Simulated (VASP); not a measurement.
# K2S (Fm-3m) in VASP: notebook

Runs on K2S. Level: LDA. Tasks: G0W0 quasiparticle levels, band structure.

Everything below comes from runs of VASP 6.6.1. Logs are shortened: lines on timing, memory, paths and dates and some standing lists are left out, and cuts for length are marked.

## 1. Starting point

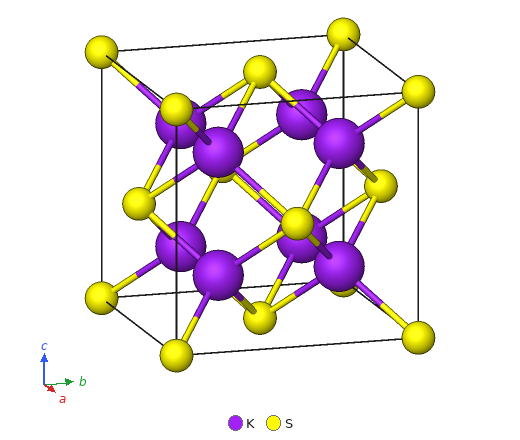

The structure, seen slightly off an axis (potassium purple, sulfur yellow).

The cell is a database's computed one.

## 2. G0W0 quasiparticle levels, LDA

The input, POSCAR:

```
K2S
1.0
    0.0000000000      3.7069394613      3.7069394613
    3.7069394613      0.0000000000      3.7069394613
    3.7069394613      3.7069394613      0.0000000000
K S
2 1
Direct
    0.2500000000      0.2500000000      0.2500000000
    0.7500000000      0.7500000000      0.7500000000
    0.0000000000      0.0000000000      0.0000000000
```

The input, INCAR.step1:

```
  ALGO = Normal
  EDIFF = 1E-8
  ENCUT = 500
  GGA = CA
  ISMEAR = 0
  KPAR = 4
  LASPH = True
  LCHARG = False
  LREAL = False
  LWAVE = True
  NELM = 60
  PREC = Accurate
  SIGMA = 0.01
```

The input, INCAR.step2:

```
  ALGO = Exact
  EDIFF = 1E-8
  ENCUT = 500
  GGA = CA
  ISMEAR = 0
  ISTART = 1
  KPAR = 4
  LASPH = True
  LCHARG = False
  LOPTICS = True
  LREAL = False
  LWAVE = True
  NBANDS = 316
  NELM = 1
  PREC = Accurate
  SIGMA = 0.01
```

The input, INCAR.step3:

```
  ALGO = EVGW0
  EDIFF = 1E-8
  ENCUT = 500
  ENCUTGW = 120
  GGA = CA
  ISMEAR = 0
  ISTART = 1
  KPAR = 4
  LASPH = True
  LCHARG = False
  LREAL = False
  LWAVE = False
  NBANDS = 316
  NBANDSGW = 20
  NELMGW = 1
  NOMEGA = 50
  PREC = Accurate
  PRECFOCK = Fast
  SIGMA = 0.01
```

The input, KPOINTS:

```
k-points
0
Gamma
  4 4 4
```

Potentials or basis: VASP PAW LDA potentials, release 64 (K_sv_GW, S_GW).

On the command line:

```console
$ cat potpaw_LDA.64/K_sv_GW/POTCAR potpaw_LDA.64/S_GW/POTCAR > POTCAR
$ cp INCAR.step1 INCAR
$ mpirun -np 4 vasp_std > vasp.out
$ cp INCAR.step2 INCAR
$ mpirun -np 4 vasp_std > vasp.out
$ cp INCAR.step3 INCAR
$ mpirun -np 4 vasp_std > vasp.out
```

OUTCAR:

```text
EDIFF = 1E-8
   ENCUT = 500
   ENCUTGW = 120
   GGA = CA
   ISMEAR = 0
   ISTART = 1
   LASPH = True
   LREAL = False
   NELMGW = 1
   PREC = Accurate
   PRECFOCK = Fast

 ion  position               nearest neighbor table
   1  0.250  0.250  0.250-
   2  0.750  0.750  0.750-
   3  0.000  0.000  0.000-

  LATTYP: Found a face centered cubic cell.
 ALAT       =     7.4138789226

  Lattice vectors:

 A1 = (   0.0000000000,   3.7069394613,   3.7069394613)
 A2 = (   3.7069394613,   0.0000000000,   3.7069394613)
 A3 = (   3.7069394613,   3.7069394613,   0.0000000000)

Analysis of symmetry for initial positions (statically):
=====================================================================
 Subroutine PRICEL returns:
 Original cell was already a primitive cell.

 Routine SETGRP: Setting up the symmetry group for a
 face centered cubic supercell.

 Subroutine GETGRP returns: Found 48 space group operations
 (whereof 48 operations were pure point group operations)
 out of a pool of 48 trial point group operations.

The static configuration has the point symmetry O_h .

Analysis of symmetry for dynamics (positions and initial velocities):
=====================================================================
 Subroutine PRICEL returns:
 Original cell was already a primitive cell.

 Routine SETGRP: Setting up the symmetry group for a
 face centered cubic supercell.

 Subroutine GETGRP returns: Found 48 space group operations
 (whereof 48 operations were pure point group operations)
 out of a pool of 48 trial point group operations.

The dynamic configuration has the point symmetry O_h .

 Subroutine INISYM returns: Found 48 space group operations
 (whereof 48 operations are pure point group operations),
 and found     1 'primitive' translations

----------------------------------------------------------------------------------------

                                     Primitive cell

  volume of cell :     101.8771

  direct lattice vectors                    reciprocal lattice vectors
     0.000000000  3.706939461  3.706939461    -0.134882160  0.134882160  0.134882160
     3.706939461  0.000000000  3.706939461     0.134882160 -0.134882160  0.134882160
     3.706939461  3.706939461  0.000000000     0.134882160  0.134882160 -0.134882160

  length of vectors
     5.242404061  5.242404061  5.242404061     0.233622753  0.233622753  0.233622753

  position of ions in fractional coordinates (direct lattice)
     0.250000000  0.250000000  0.250000000
     0.750000000  0.750000000  0.750000000
     0.000000000  0.000000000  0.000000000

  ion indices of the primitive-cell ions
   primitive index   ion index
                 1           1
                 2           2
                 3           3

----------------------------------------------------------------------------------------

 KPOINTS: k-points

Automatic generation of k-mesh.
 Grid dimensions read from file:
 generate k-points for:    4    4    4

 Generating k-lattice:

  Cartesian coordinates                     Fractional coordinates (reciprocal lattice)
    -0.033720540  0.033720540  0.033720540     0.250000000  0.000000000  0.000000000
     0.033720540 -0.033720540  0.033720540     0.000000000  0.250000000  0.000000000
     0.033720540  0.033720540 -0.033720540     0.000000000  0.000000000  0.250000000

  Length of vectors
     0.058405688  0.058405688  0.058405688

  Shift w.r.t. Gamma in fractional coordinates (k-lattice)
     0.000000000  0.000000000  0.000000000

 Subroutine IBZKPT returns following result:
 ===========================================

 Found      8 irreducible k-points:

 Following reciprocal coordinates:
            Coordinates               Weight
  0.000000  0.000000  0.000000      1.000000
  0.250000  0.000000  0.000000      8.000000
  0.500000  0.000000  0.000000      4.000000
  0.250000  0.250000  0.000000      6.000000
  0.500000  0.250000  0.000000     24.000000
 -0.250000  0.250000  0.000000     12.000000
  0.500000  0.500000  0.000000      3.000000
 -0.250000  0.500000  0.250000      6.000000
   k-points           NKPTS =      8   k-points in BZ     NKDIM =     64   number of bands    NBANDS=    316
   number of dos      NEDOS =    301   number of ions     NIONS =      3
   total plane-waves  NPLWV =  64000
   dimension x,y,z NGX =    40 NGY =   40 NGZ =   40
   dimension x,y,z NGXF=    80 NGYF=   80 NGZF=   80
   ions per type =               2   1
   NGX,Y,Z   is equivalent  to a cutoff of  12.68, 12.68, 12.68 a.u.
   NGXF,Y,Z  is equivalent  to a cutoff of  25.37, 25.37, 25.37 a.u.
 SYSTEM =  unknown system
   PREC   = accura    normal or accurate (medium, high low for compatibility)
   ISTART =      1    job   : 0-new  1-cont  2-samecut
   ICHARG =      0    charge: 1-file 2-atom 10-const
   ISPIN  =      1    spin polarized calculation?
   LNONCOLLINEAR =      F non collinear calculations
   LSORBIT =      F    spin-orbit coupling
   LASPH  =      T    aspherical Exc in radial PAW
   ENCUT  =  500.0 eV  36.75 Ry    6.06 a.u.   9.56  9.56  9.56*2*pi/ulx,y,z
   NELM   =     60;   NELMIN=  2; NELMDL=  0     # of ELM steps
   EDIFF  = 0.1E-07   stopping-criterion for ELM
   LREAL  =      F    real-space projection
   EDIFFG = 0.1E-06   stopping-criterion for IOM
   NSW    =      0    number of steps for IOM
   IBRION =     -1    ionic relax: 0-MD 1-quasi-New 2-CG
   NFREE  =      0    steps in history (QN), initial steepest desc. (CG)
   ISIF   =      0    stress and relaxation
   ISYM   =      3    0-nonsym 1-usesym 2-fastsym
   POTIM  = 0.5000    time-step for ionic-motion
   TEBEG  =    0.0;   TEEND  =   0.0 temperature during run
   PSTRESS=    0.0 pullay stress
   NELECT =      24.0000    total number of electrons
   NUPDOWN=      -1.0000    fix difference up-down
   EMIN   =  10.00;   EMAX   =-10.00  energy-range for DOS
   EFERMI =   0.00;   METHOD = LEGACY
   ISMEAR =     0;   SIGMA  =   0.01  broadening in eV -4-tet -1-fermi 0-gaus
   EFERMI_NEDOS =   21; number of points for ismear=-14 and -15
   IALGO  =     38    algorithm
   IMIX   =      4    mixing-type and parameters
     AMIX     =   0.40;   BMIX     =  1.00
     AMIX_MAG =   1.60;   BMIX_MAG =  1.00
  volume/ion in A,a.u.               =      33.96       229.17
  Fermi-wavevector in a.u.,A,eV,Ry     =   1.011082  1.910668 13.909059  1.022287
  Thomas-Fermi vector in A             =   2.144110
   LORBIT       =      0    0 simple, 1 ext, 2 COOP (PROOUT), +10 PAW based schemes
   GGA     = CA    functional components
   LHFCALC =     T    Hartree Fock is set to
   PRECFOCK=fast      Normal, Fast or Accurate (Low or Medium for compatibility)
   ENCUT4O =  -1.0   cutoff for four orbital integrals eV
   NKREDX  =     1    reduce k-point grid by
   NKREDY  =     1    reduce k-point grid by
   NKREDZ  =     1    reduce k-point grid by
   AEXX    =    1.0000 exact exchange contribution
   HFSCREEN=    0.0000 screening length (either q_TF or 0.3 A-1)
   HFSCREENC=   0.0000 screening length for correlation (either q_TF or 0.3 A-1)
   ENCUTFOCK=  -1.0 apply spherical cutoff to Coloumb kernel
   IVDW    =     0    specifies the selected vdW correction
   LEPSILON=     F    determine dielectric tensor
   LRPA    =     F    only Hartree local field effects (RPA)
   LRPAFORCE           =     F    calculate RPA forces
   ENCUTGW             = 120.0    cutoff for response function in eV
   ENCUTGWSOFT         =  96.0    soft cutoff for Coulomb kernel in GW response function in eV
   ENCUTLF             =  -1.0    cutoff for local field effects
   NELMGW              =     1    number of iterations in solving QP/BSE equation
   NELMHF              =     1    number of iterations in the inner HF iteration
   NKREDLFX            =     1    NKREDLFY  =   1   NKREDLFZ  =   1
 non-spin polarized calculation
 Gauss-broadening in eV      SIGMA  =   0.01
  energy-cutoff  :      500.00
  volume of cell :      101.88
 maximum number of plane-waves:      2637
 NGX is ok and might be reduce to    40
  NGX = 24; NGY = 24; NGZ = 24
   NGX = 19   NGY = 19   NGZ = 19
 maximum number of plane-waves:       308
 NGX is ok and might be reduce to    24

 QP shifts <psi_nk| G(iteration)W_0 |psi_nk>: iteration 1
 for sc-GW calculations column KS-energies equals QP-energies in previous step
 and V_xc(KS)=  KS-energies - (<T + V_ion + V_H > + <T+V_H+V_ion>^1  + <V_x>^1)

 k-point   1 :       0.0000    0.0000    0.0000
  band No.  KS-energies  QP-energies   sigma(KS)   V_xc(KS)     V^pw_x(r,r')   Z            occupation Imag(sigma)

      1     -27.8646     -29.5128     -20.9274     -18.1789     -30.6167       0.5997       2.0000       0.8828
      2     -27.7769     -29.4698     -21.0448     -18.2843     -30.7110       0.6132       2.0000       0.8740
      3     -11.6999     -14.1335     -20.8106     -17.5273     -24.3350       0.7412       2.0000       0.2106
      4     -11.6999     -14.1335     -20.8106     -17.5273     -24.3350       0.7412       2.0000       0.2106
      5     -11.6999     -14.1335     -20.8106     -17.5273     -24.3350       0.7412       2.0000       0.2106
      6     -11.4495     -13.9101     -21.1516     -17.8712     -24.6518       0.7501       2.0000       0.2114
[... 12 lines left out ...]
     19       9.0882      10.2383      -7.8577      -9.3395      -4.1935       0.7762       0.0000      -0.2224
     20       9.0882      10.2383      -7.8577      -9.3395      -4.1935       0.7762       0.0000      -0.2224

 k-point   2 :       0.2500    0.0000    0.0000
  band No.  KS-energies  QP-energies   sigma(KS)   V_xc(KS)     V^pw_x(r,r')   Z            occupation Imag(sigma)

      1     -27.8512     -29.5046     -20.9439     -18.1953     -30.6312       0.6015       2.0000       0.8814
      2     -27.7892     -29.4780     -21.0272     -18.2697     -30.6978       0.6124       2.0000       0.8754
      3     -11.6891     -14.1220     -20.7760     -17.5012     -24.3317       0.7429       2.0000       0.2320
      4     -11.6677     -14.1129     -20.8502     -17.5659     -24.3722       0.7445       2.0000       0.2127
      5     -11.6677     -14.1129     -20.8502     -17.5659     -24.3722       0.7445       2.0000       0.2127
      6     -11.5375     -13.9298     -20.8803     -17.6503     -24.4846       0.7407       2.0000       0.2488
[... 12 lines left out ...]
     19       8.4512      10.1384      -8.2423     -10.4125      -4.5459       0.7775       0.0000      -0.2236
     20       8.7930      10.1586      -7.8531      -9.6171      -4.0880       0.7742       0.0000      -0.2551

 k-point   3 :       0.5000    0.0000    0.0000
  band No.  KS-energies  QP-energies   sigma(KS)   V_xc(KS)     V^pw_x(r,r')   Z            occupation Imag(sigma)

      1     -27.8196     -29.4874     -20.9850     -18.2334     -30.6651       0.6061       2.0000       0.8784
      2     -27.8196     -29.4874     -20.9850     -18.2334     -30.6651       0.6061       2.0000       0.8784
      3     -11.6922     -14.0158     -20.5080     -17.3397     -24.2598       0.7334       2.0000       0.3099
      4     -11.6045     -14.0569     -20.9021     -17.6107     -24.4199       0.7451       2.0000       0.2211
      5     -11.5886     -14.0418     -20.9553     -17.6669     -24.4734       0.7460       2.0000       0.2211
      6     -11.5886     -14.0418     -20.9553     -17.6669     -24.4734       0.7460       2.0000       0.2211
[... 12 lines left out ...]
     19       8.4675      10.2325      -8.1690     -10.4594      -4.2887       0.7706       0.0000      -0.2363
     20       8.4675      10.2325      -8.1690     -10.4594      -4.2887       0.7706       0.0000      -0.2363
[... 73 lines left out ...]
 k-point   7 :       0.5000    0.5000    0.0000
  band No.  KS-energies  QP-energies   sigma(KS)   V_xc(KS)     V^pw_x(r,r')   Z            occupation Imag(sigma)

      1     -27.8336     -29.4907     -20.9644     -18.2171     -30.6505       0.6031       2.0000       0.8790
      2     -27.8046     -29.4869     -21.0050     -18.2519     -30.6816       0.6110       2.0000       0.8773
      3     -11.9157     -14.2150     -20.1609     -17.0046     -23.9700       0.7285       2.0000       0.3373
      4     -11.7649     -14.2096     -20.6993     -17.3998     -24.2398       0.7409       2.0000       0.2339
      5     -11.7649     -14.2096     -20.6993     -17.3998     -24.2398       0.7409       2.0000       0.2339
      6     -11.4107     -13.8738     -21.2125     -17.9359     -24.7069       0.7517       2.0000       0.2027
[... 12 lines left out ...]
     19       8.4871       9.9948      -8.2685     -10.1879      -4.5455       0.7855       0.0000      -0.2264
     20       8.8980      10.9074      -8.8426     -11.4110      -5.1235       0.7823       0.0000      -0.1895

 k-point   8 :      -0.2500    0.5000    0.2500
  band No.  KS-energies  QP-energies   sigma(KS)   V_xc(KS)     V^pw_x(r,r')   Z            occupation Imag(sigma)

      1     -27.8192     -29.4892     -20.9847     -18.2344     -30.6660       0.6072       2.0000       0.8782
      2     -27.8192     -29.4892     -20.9847     -18.2344     -30.6660       0.6072       2.0000       0.8782
      3     -11.8889     -14.1880     -20.2113     -17.0566     -24.0219       0.7288       2.0000       0.3356
      4     -11.7936     -14.2389     -20.6369     -17.3376     -24.1796       0.7412       2.0000       0.2368
      5     -11.5918     -14.0426     -20.9426     -17.6544     -24.4600       0.7453       2.0000       0.2193
      6     -11.5918     -14.0426     -20.9426     -17.6544     -24.4600       0.7453       2.0000       0.2193
[... 12 lines left out ...]
     19       8.5646      10.1036      -8.3561     -10.3205      -4.6138       0.7835       0.0000      -0.2254
     20       9.2982      11.3203      -9.1191     -11.7155      -5.3493       0.7788       0.0000      -0.1951
```

Run time: 5.4 min. Hardware: 4 MPI ranks of Intel Xeon Platinum 8488C (Sapphire Rapids), shared host; peak memory 1.5 GiB.

What came out:

* Band gap on the k mesh: 2.11 eV, indirect (least direct gap 2.31 eV)
* Quasiparticle gap: 3.88 eV
* Least direct quasiparticle gap: 4.03 eV

Caveat: bands, screening cutoff and mesh are small and nothing is extrapolated, so the quasiparticle values aren't converged.

## 3. Band structure, LDA

POSCAR is that of step 2.

The input, INCAR.step1:

```
SYSTEM = K2S
  PREC = Accurate
  ENCUT = 520
  EDIFF = 1E-6
  ISMEAR = 0
  SIGMA = 0.02
  LREAL = .False.
  LASPH = .True.
  NELM = 80
  ALGO = Fast
  ISIF = 2
  LWAVE = .False.
  LCHARG = .True.
  NBANDS = 19
```

The input, KPOINTS.step1:

```
regular mesh
0
Gamma
  6 6 6
  0 0 0
```

The input, INCAR.step2:

```
SYSTEM = K2S
  PREC = Accurate
  ENCUT = 520
  EDIFF = 1E-6
  ISMEAR = 0
  SIGMA = 0.05
  LREAL = .False.
  LASPH = .True.
  NELM = 80
  ALGO = Fast
  ISIF = 2
  LWAVE = .False.
  LCHARG = .False.
  NBANDS = 19
  ICHARG = 11
```

The input, KPOINTS.step2:

```
path GXWKGLUWLK,UX
10
line-mode
reciprocal
 0.0000000000  0.0000000000  0.0000000000  G
 0.5000000000  0.0000000000  0.5000000000  X

 0.5000000000  0.0000000000  0.5000000000  X
 0.5000000000  0.2500000000  0.7500000000  W

 0.5000000000  0.2500000000  0.7500000000  W
 0.3750000000  0.3750000000  0.7500000000  K

 0.3750000000  0.3750000000  0.7500000000  K
 0.0000000000  0.0000000000  0.0000000000  G

 0.0000000000  0.0000000000  0.0000000000  G
 0.5000000000  0.5000000000  0.5000000000  L

 0.5000000000  0.5000000000  0.5000000000  L
 0.6250000000  0.2500000000  0.6250000000  U

 0.6250000000  0.2500000000  0.6250000000  U
 0.5000000000  0.2500000000  0.7500000000  W

 0.5000000000  0.2500000000  0.7500000000  W
 0.5000000000  0.5000000000  0.5000000000  L

 0.5000000000  0.5000000000  0.5000000000  L
 0.3750000000  0.3750000000  0.7500000000  K

 0.6250000000  0.2500000000  0.6250000000  U
 0.5000000000  0.0000000000  0.5000000000  X
```

Potentials or basis: VASP PAW LDA potentials, release 64 (K_sv, S).

On the command line:

```console
$ cat potpaw_LDA.64/K_sv/POTCAR potpaw_LDA.64/S/POTCAR > POTCAR
$ cp INCAR.step1 INCAR
$ cp KPOINTS.step1 KPOINTS
$ mpirun -np 1 vasp_std > vasp.out
$ cp INCAR.step2 INCAR
$ cp KPOINTS.step2 KPOINTS
$ mpirun -np 1 vasp_std > vasp.out
```

It took 4.9 min on 1 thread of AMD EPYC 7R43 (Zen 3), shared host; peak memory 0.26 GiB.

The run converged. Its results:

```yaml
Band_gap_on_the_k_mesh: 2.10 eV, indirect (least direct gap 2.31 eV)
Band_gap_along_the_path: 2.10 eV, indirect (least direct gap 2.31 eV)
```

Levels at the corners of the path, in eV from the valence-band top:
| point | band 9 | band 10 | band 11 | band 12 | band 13 | band 14 | band 15 | band 16 |
| --- | --- | --- | --- | --- | --- | --- | --- | --- |
| Γ | -9.55 | -0.20 | -0.20 | -0.20 | 2.10 | 5.27 | 5.27 | 7.28 |
| X | -9.30 | -0.79 | 0.00 | 0.00 | 3.29 | 5.04 | 6.36 | 6.39 |
| X | -9.30 | -0.79 | 0.00 | 0.00 | 3.29 | 5.04 | 6.36 | 6.39 |
| W | -9.29 | -0.41 | -0.41 | -0.02 | 3.50 | 5.53 | 5.53 | 6.52 |
| W | -9.29 | -0.41 | -0.41 | -0.02 | 3.50 | 5.53 | 5.53 | 6.52 |
| K | -9.30 | -0.59 | -0.22 | -0.02 | 3.52 | 5.21 | 6.07 | 6.51 |
| K | -9.30 | -0.59 | -0.22 | -0.02 | 3.52 | 5.21 | 6.07 | 6.51 |
| Γ | -9.55 | -0.20 | -0.20 | -0.20 | 2.10 | 5.27 | 5.27 | 7.28 |
| Γ | -9.55 | -0.20 | -0.20 | -0.20 | 2.10 | 5.27 | 5.27 | 7.28 |
| L | -9.34 | -0.66 | -0.07 | -0.07 | 4.50 | 4.74 | 5.61 | 5.61 |
| L | -9.34 | -0.66 | -0.07 | -0.07 | 4.50 | 4.74 | 5.61 | 5.61 |
| U | -9.30 | -0.59 | -0.22 | -0.02 | 3.52 | 5.21 | 6.07 | 6.51 |
| U | -9.30 | -0.59 | -0.22 | -0.02 | 3.52 | 5.21 | 6.07 | 6.51 |
| W | -9.29 | -0.41 | -0.41 | -0.02 | 3.50 | 5.53 | 5.53 | 6.52 |
| W | -9.29 | -0.41 | -0.41 | -0.02 | 3.50 | 5.53 | 5.53 | 6.52 |
| L | -9.34 | -0.66 | -0.07 | -0.07 | 4.50 | 4.74 | 5.61 | 5.61 |
| L | -9.34 | -0.66 | -0.07 | -0.07 | 4.50 | 4.74 | 5.61 | 5.61 |
| K | -9.30 | -0.59 | -0.22 | -0.02 | 3.52 | 5.21 | 6.07 | 6.51 |
| U | -9.30 | -0.59 | -0.22 | -0.02 | 3.52 | 5.21 | 6.07 | 6.51 |
| X | -9.30 | -0.79 | 0.00 | 0.00 | 3.29 | 5.04 | 6.36 | 6.39 |

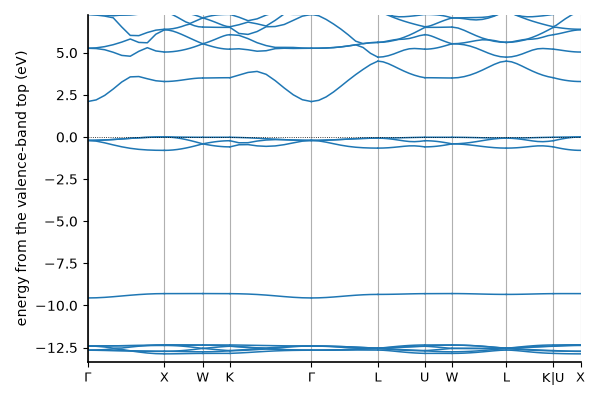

Bands along the path. Deeper bands lie below the picture.

Expect the measured gap to be larger: semilocal functionals such as LDA lack the derivative discontinuity.
